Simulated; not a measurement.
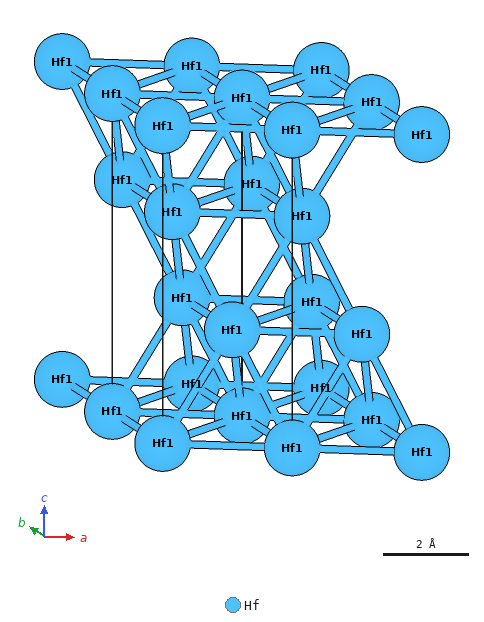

*The input geometry (ball-and-stick view of the cell 3 times as large as that of the calculation, set on its symmetry axes, repeated 2 × 2 × 1, seen slightly off an axis; atoms are numbered from 1 in the order of the input). An atom can appear more than once, as a periodic image.*

Near neighbours in the periodic cell (some may lie outside the picture): Hf has 12 Hf at 3.11 to 3.17 Å.

# Run report: Hf, band-structure calculation

System: Hf (R-3m, 1 atom in the cell).
Method: DFT, PBEsol, all-electron LAPW, scalar-relativistic, no spin polarisation.

The structure derives from an entry of the Crystallography Open Database. It belongs to a series of runs on one base structure; here: equal xy, yz and zx shear strains of +2 %. Figures and captions count atoms from 1; the log counts them from 0 in places.

Input file
```yaml
crystal:
  lattice:
    - [0.0444, 2.2422, 2.2422]
    - [2.2422, 0.0444, 2.2422]
    - [2.2422, 2.2422, 0.0444]
  atoms:
    - { symbol: Hf, position: [0.0, 0.0, 0.0] }
kpoints:
  mp_grid: { grid: [16, 16, 16] }
  band_path:
    path:
      - [0.0, 0.0, 0.0]
      - [0.5, 0.5, 0.5]
      - [0.2451701269, 0.5, 0.7548298731]
      - [-0.2451701269, 0.2451701269, 0.5]
      - [0.0, 0.0, 0.5]
      - [0.0, 0.0, 0.0]
      - [-0.3725850634, 0.0, 0.3725850634]
      - [0.0, 0.3725850634, 0.6274149366]
      - [0.0, 0.5, 0.5]
    npoints: 5
scf:
  occupations: { method: fermi_dirac, width: 0.03 }
hamiltonian:
  xc: pbesol
  pseudopotentials: { kind: all_electron, lapw: { basis_error: 0.00025 } }
output:
  forces: true
  stress: true
  eigenvalues: true
```

Machine: 1 thread of Intel Xeon (Granite Rapids), 64 GiB of memory available, shared host.

Command:
```bash
dft run input.yaml --threads 1 --pin off --max-ram 3072MiB --backend cpu --events-out ev --progress --plain --runs-dir out
```

The program's output
```
LAPW: plane waves up to 8.145 Å⁻¹, error target 2.5e-4 eV per atom; small_component_spin mean_spin; Hf in spheres of 1.554 Å, 36 of its electrons in bands, Dirac shells [] (how accurate: hamiltonian.pseudopotentials.lapw.basis_error, Limitations)
Engine: dft, x86_64-unknown-linux-gnu
Pseudopotentials: kind: all_electron
Pseudopotential: Hf, LAPW, valence charge 36, lapw/all_electron/scalar/gaussian/Hf, Koelling and Harmon's equation, gaussian nucleus
Functional definition: PBEsol
  exchange = pbesol_x
  correlation = pbesol_c
Crystal: 1 atoms, lattice volume = 21.876 Å³
Basis set: ecut = 252.74943361533133 eV, 181 PW (Γ), exchange–correlation at level 2
Bands: 22, of which v1, the nominal top of the filled ones, is band 18 counted from 1 (17 counted from 0)
Symmetry: 12 space group operations
Space group: R-3m (ITA 166), of the structure as read, at distance tolerance 2.8e-5 Å
k-points: 417 of 4096
Non-local potential: Hf, projectors of the file, none
Initial density: superposition of atomic densities (chi_scale 0.1, normalization cell)
Initial wavefunctions: plane waves of lowest kinetic energy (no species holds an atomic orbital)
Functional: x = pbesol(κ = 0.804, μ = 0.12345679012345678), c = pbesol(β = 0.046)
iter 1 solved again at ethr=1.62e-4 eV; its pass at ethr=1.00e-1 eV (dr2=5.83e-2 eV) is discarded
SCF iter   1: F=—  HF=-410126.967632 eV  |F-HF|=—  |Δ(HF+E_count)|=         —  Δρ=1.93e-2  dr2=5.86e-2  ethr=1.62e-4  ⟨swp⟩=2.9  Hψ=58511  notcnv=0
preconditioner: auto → Kerker (q_TF=auto, 2.964 Å⁻¹)  [metal: Δε(μ)=0.002 eV  Ē_g=17.919 eV  σ=0.030 eV  W_gap=0.01  n_scr=14 (ndim 8)  ℏωp=38.9 eV  f_vac=0.000  D(μ)=1.92/eV (n_scr^D=20)]
SCF iter   2: F=—  HF=-410126.877038 eV  |F-HF|=—  |Δ(HF+E_count)|=   9.06e-2  Δρ=1.08e-2  dr2=2.08e-2  ethr=1.62e-4  ⟨swp⟩=2.0  Hψ=29196  notcnv=0
SCF iter   3: F=—  HF=-410126.861618 eV  |F-HF|=—  |Δ(HF+E_count)|=   1.54e-2  Δρ=7.96e-3  dr2=1.25e-2  ethr=5.78e-5  ⟨swp⟩=2.0  Hψ=27584  notcnv=0
SCF iter   4: F=—  HF=-410126.856055 eV  |F-HF|=—  |Δ(HF+E_count)|=         —  Δρ=4.28e-3  dr2=4.27e-3  ethr=3.46e-5  ⟨swp⟩=2.0  Hψ=27560  notcnv=0
the basis was enlarged: its passes take 496.0 KiB over the memory plan, 1 of 1 planned eigensolver slots
iter 5 solved again at ethr=1.16e-6 eV; its pass at ethr=1.19e-5 eV (dr2=4.16e-4 eV) is discarded
SCF iter   5: F=—  HF=-410126.856486 eV  |F-HF|=—  |Δ(HF+E_count)|=   4.32e-4  Δρ=1.18e-3  dr2=4.16e-4  ethr=1.16e-6  ⟨swp⟩=2.0  Hψ=46074  notcnv=0
SCF iter   6: F=—  HF=-410126.856526 eV  |F-HF|=—  |Δ(HF+E_count)|=   3.94e-5  Δρ=3.46e-4  dr2=2.34e-5  ethr=1.16e-6  ⟨swp⟩=2.0  Hψ=27584  notcnv=0
SCF iter   7: F=—  HF=-410126.856524 eV  |F-HF|=—  |Δ(HF+E_count)|=   1.17e-6  Δρ=7.02e-5  dr2=9.73e-7  ethr=6.50e-8  ⟨swp⟩=2.0  Hψ=27586  notcnv=0
SCF iter   8: F=-410126.856524 eV  HF=-410126.856524 eV  |F-HF|=1.79e-8  |Δ(HF+E_count)|=   9.31e-8  Δρ=1.05e-5  dr2=2.36e-8  ethr=2.70e-9  ⟨swp⟩=2.0  Hψ=27586  notcnv=0
SCF 1 converged in 8 iterations: F = -410126.856524 eV  dr2 = 2.36e-8
```

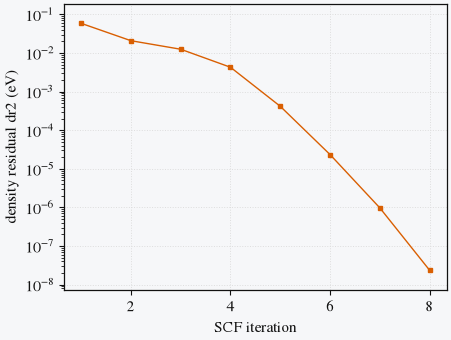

*Convergence of the self-consistent field: density residual dr2 against the SCF iteration.*

The residual falls at every step.

```
NSCF: frozen V_eff on 41 k-points
SCF converged after 8 iterations
Free energy (F): -410126.856524 eV
Harris-Foulkes:  -410126.856524 eV  (|F-HF|=1.79e-8)
Internal energy: -410126.850975 eV  (E = F + TS)
E sigma→0 (E₀):  -410126.853750 eV
Entropy (-TS):   -0.005549 eV (-5.549 meV/atom)
Fermi energy:    20.388456 eV
--- Per-component energies (eV) ---
  E_band       = -1749.461123
  E_kinetic    = 456301.747064
  E_xc         = -8290.769613
  E_electrostatic = -858137.828426  (all electrons and nuclei)
  E_smearing   = -0.005549  (= −TS)
  E_closure    = 0.000000  (closes the sum)
  E_atoms      = -410119.037880  (free atoms, spherical and without spin; not in F)
  Σ components = -410126.856524   (vs F -410126.856524, Δ=0.00e0)
  Basis errors (estimates in eV, not in F): energy 5.3e-5 per atom: plane waves 4.4e-5 (2.3e-5 summed), levels above the bands 2.2e-122, relativity 5.4e-9, radial functions 8.0e-6, core shells 2.3e-7; eigenvalues (radial functions only) 1.8e-7; not estimated: angular momenta, meshes, grids; target (lapw.basis_error) 2.5e-4; muffin-tin radii Hf 1.554 Å
--- Forces (eV/Å), atoms counted from 1 ---
  atom   1  Hf     0.00000000     0.00000000    -0.00000000
  max |Σ_I F_I| component: 4.93e-32 eV/Å
--- Stress (GPa, compression-positive) ---
       -1.491382      -1.177387      -1.177387
       -1.177387      -1.491382      -1.177387
       -1.177387      -1.177387      -1.491382
  P = ⅓ Tr σ = -1.4914 GPa (-14.914 kbar)
--- Band table (eV; the first three rows and the last of 417) ---
  k-point 0: bands = ["-180.4905", "-180.4905", "-180.4786", "-180.4786", "-180.4758", "-41.2508", "-9.5298", "-9.4802", "-9.4802", "8.7757", "8.7960", "8.8028", "8.8028", "8.8778", "8.8778", "8.8803", "13.1001", "21.4553", "21.9180", "21.9180", "24.6499", "24.6499"]
  k-point 1: bands = ["-180.4905", "-180.4905", "-180.4786", "-180.4786", "-180.4758", "-41.2481", "-9.5397", "-9.5115", "-9.4855", "8.7781", "8.7973", "8.8026", "8.8044", "8.8748", "8.8764", "8.8785", "13.2430", "21.4988", "21.7947", "21.9987", "24.5612", "24.5708"]
  k-point 2: bands = ["-180.4905", "-180.4905", "-180.4786", "-180.4786", "-180.4758", "-41.2402", "-9.6276", "-9.5398", "-9.5005", "8.7844", "8.7985", "8.8049", "8.8090", "8.8666", "8.8678", "8.8785", "13.6561", "21.3306", "21.7612", "22.2043", "24.3703", "24.4013"]
  k-point 416: bands = ["-180.4905", "-180.4905", "-180.4786", "-180.4786", "-180.4758", "-41.1900", "-10.3516", "-9.5795", "-9.5795", "8.7694", "8.8051", "8.8051", "8.8484", "8.8520", "8.8520", "8.8826", "16.5846", "20.8253", "21.6363", "21.6363", "26.7495", "26.7495"]
```

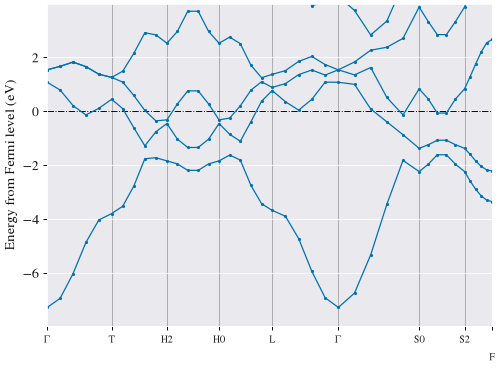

*Band structure along Γ–T–H2–H0–L–Γ–S0–S2–F, with energies from the Fermi level.*

Bands cross the Fermi level: a metal at this level of theory.

Key numbers

```json
{"quantity": "outcome", "value": "converged"}
{"quantity": "space group (tolerance 0.01 Å)", "value": "R-3m (166)"}
{"quantity": "electrons in bands", "value": "36"}
{"quantity": "free energy", "value": "−410126.8565 eV"}
{"quantity": "Fermi energy", "value": "20.388 eV"}
{"quantity": "pressure", "value": "−1.49 GPa"}
{"quantity": "electronic character", "value": "metal"}
{"quantity": "largest force (length of the vector)", "value": "under 0.001 eV/Å"}
{"quantity": "wall time", "value": "32 s"}
{"quantity": "peak memory", "value": "0.76 GiB"}
```

Remarks

Spin–orbit coupling is left out, which matters for Hf.
